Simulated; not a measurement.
Y2In

Input file:

```
crystal:
  lattice:
    - [5.4072321886, 0.0, 0.0]
    - [-2.7036160943, 4.6828004395, 0.0]
    - [0.0, 0.0, 6.7524937552]
  atoms:
    - { symbol: "Y", position: [0.3333333333, 0.6666666667, 0.75] }
    - { symbol: "Y", position: [0.6666666667, 0.3333333333, 0.25] }
    - { symbol: "Y", position: [0.0, 0.0, 0.0] }
    - { symbol: "Y", position: [0.0, 0.0, 0.5] }
    - { symbol: In, position: [0.3333333333, 0.6666666667, 0.25] }
    - { symbol: In, position: [0.6666666667, 0.3333333333, 0.75] }
basis:
  ecutwfc: 420
kpoints:
  mp_grid: { grid: [12, 12, 6] }
hamiltonian:
  xc: pbesol
scf:
  occupations: { method: gaussian, width: 0.1 }
output:
  forces: true
  stress: true
  eigenvalues: true
  write_density: true
  write_potential: true
  elf: true
  volumetric_format: npy
```

Launched as:

```sh
dft run input.yaml --threads 1 --pin off --max-ram 2560MiB --backend cpu --events-out ev --progress --plain --runs-dir out
```

Below, planes, directions and counts refer to the conventional cell (a = 5.41 Å, b = 5.41 Å, c = 6.75 Å, α = 90.00°, β = 90.00°, γ = 120.00°).

Space group P6₃/mmc; changed on purpose from its base cell (equal strain along all axes, cell held, atoms relaxed: +1.5 %); computed pressure about −2 GPa in this cell.

Theory: DFT PBEsol, scalar-relativistic, plane waves, PAW.

Question: What will maps of the valence pseudo-density and electron localisation function show?

Answer: Y–In (3.12 Å): ρ at the midpoint is about 0.17 e/Å³; the ELF is about 0.25 at the midpoint and 0.15 at its lowest between the atoms; no shared electron pair shows on this line.

Question: Does the calculation give a band gap?

Answer: It has no gap at the Fermi level at this level of theory.

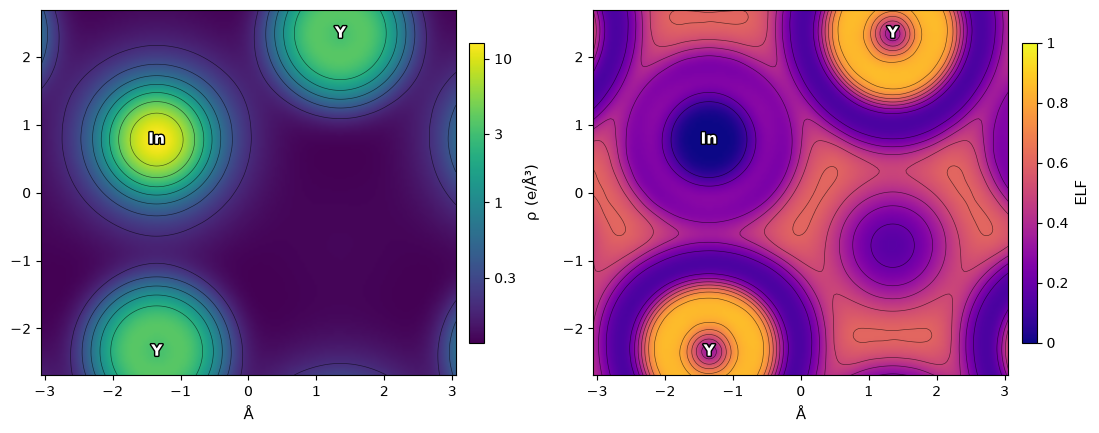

Computed valence pseudo-density and electron localisation function on the (001) plane of the conventional cell, in this order. 

Core electrons are frozen (PAW), and the valence fields are smoothed inside the atomic spheres.

The PBEsol single point behind this (6 atoms in its input) needed 33 s on one thread of Intel Xeon Platinum 8488C (Sapphire Rapids), with a peak memory of 0.7 GiB. The host was shared with other jobs. The program was a development build.
